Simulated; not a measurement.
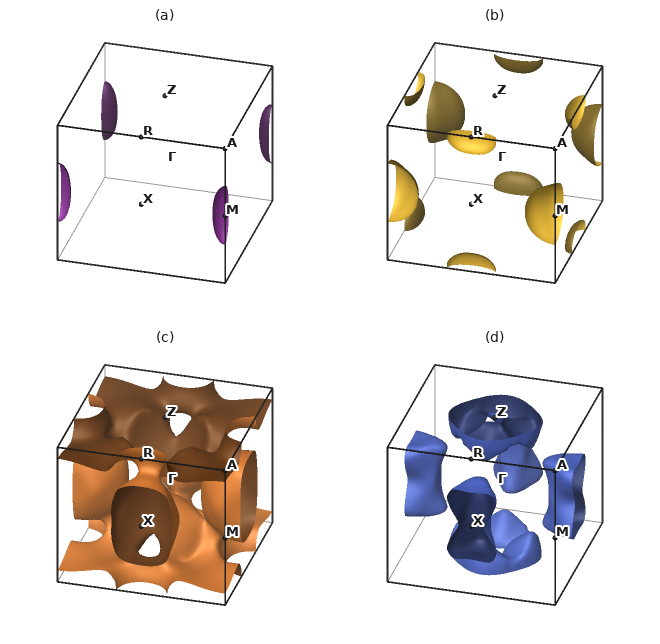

A computed Fermi surface in the first Brillouin zone. Each panel holds one band. The brighter face of a sheet looks towards empty states.

Q: Which lattice has this zone with these labels?

A: Primitive tetragonal.

Q: What do the sheets look like?

A: Panel (a): one hole pocket centred at M (0.59 % of the zone).
Panel (b): one hole pocket centred at M (2.7 % of the zone) and two hole pockets centred at R (each 0.59 % of the zone).
Panel (c): an open network that joins neighbouring zones in all directions (the band is filled at Z, A and X and empty at Γ, M and R).
Panel (d): one electron pocket in a ring or shell around Z (4.1 % of the zone) and two electron pockets centred at X (each 3.5 % of the zone).
A pocket cut by a face of the zone is counted once with the part on the opposite face.

The surface was computed for NbRu in space group P4/mmm; other compounds with the same structure and electron count can look alike.

Level of theory: DFT PBE, scalar-relativistic, plane waves, PAW; levels and slopes on a dense k mesh at the converged density. No spin polarisation. k mesh for the levels: 24×24×22. Cell and positions as given, without relaxation (residual pressure 13 GPa). Sheets, masses and frequencies are those of this strained cell.

Spin-orbit coupling is left out; with Nb and Ru it can split, shift or remove sheets. Necks and pockets thinner than about two mesh steps aren't resolved, so separate pockets may in truth be joined.

Time and hardware: the run behind this (2 atoms in its input) took 24 s of wall time on one thread of Intel Xeon Platinum 8488C (Sapphire Rapids), with a peak memory of 0.64 GiB. Command: `dft run input.yaml --threads 1 --pin off --max-ram 3072MiB --backend cpu --events-out ev --progress --plain --runs-dir out`. The host was shared with other jobs. The program was a development build.
